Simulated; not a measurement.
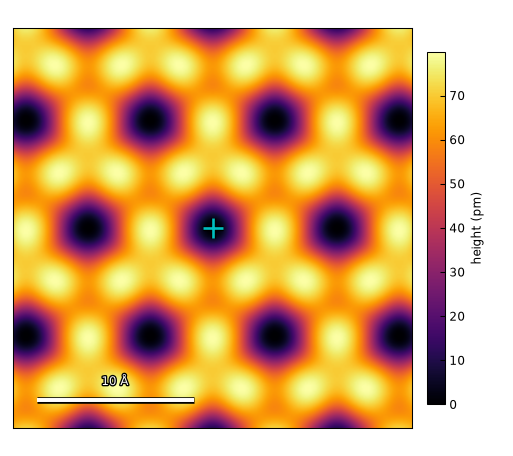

Constant-current image at a set point of 1.9 × 10⁻⁵ e/Å³, sample bias +2.20 V, of monolayer Te2Pt with one defect or adsorbate in every 2 × 2 cell; the cross marks its site, and a white outline, where drawn, is that cell.

Images follow the Tersoff–Hamann model: the current is the local density of the sample's states between the Fermi level and the bias, at the tip's centre. Zero bias is put in the middle of the gap by convention. Bias windows are sharp sums over the levels of the k mesh.

All numbers here come from an electronic-structure code, DFT PBE+D3(BJ), scalar-relativistic, plane waves, PAW. Cutoff 420 eV, 9 × 9 k-points, Gaussian smearing 0.05 eV, dipole correction. The defects repeat every 7.9 Å and interact. No spin polarisation (the relaxation was started with spin and lost its moment; a magnetic state may still lie lower). Spin–orbit coupling is left out; with Te and Pt it can shift levels and gaps.

### The feature is S in place of Te. How does it appear?

Its site appears as a dip 77 pm below the bright spots that ring it, and 71 pm below the mean of the area farther than 3.7 Å from it. The brightest spots lie over the top Te atoms; the darkest points are over the S dopant.

The relaxed structure:

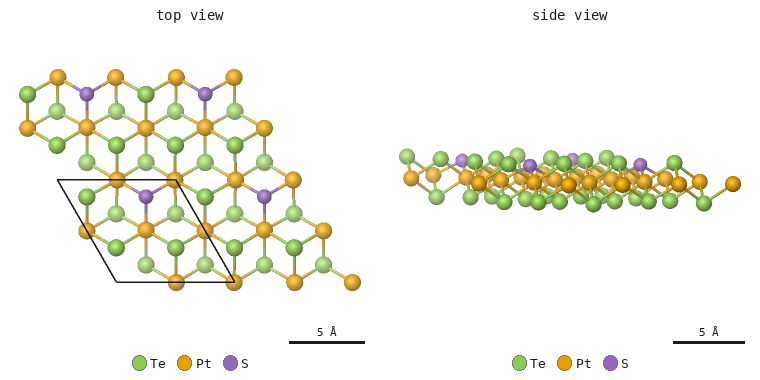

Time and hardware: 3 timed runs behind this (inputs of 3 to 12 atoms) needed 11 s to 2.2 min of wall time each, on 4 threads of Intel Xeon 6975P-C (Granite Rapids). Of these: PBE+D3(BJ) relaxation, 2.2 min. Launch command: `dft run input.yaml --threads 4 --pin off --max-ram 8847MiB --backend cpu --events-out ev --progress --plain --runs-dir out`. The hosts were shared, so the times are rough. The program was a development build.
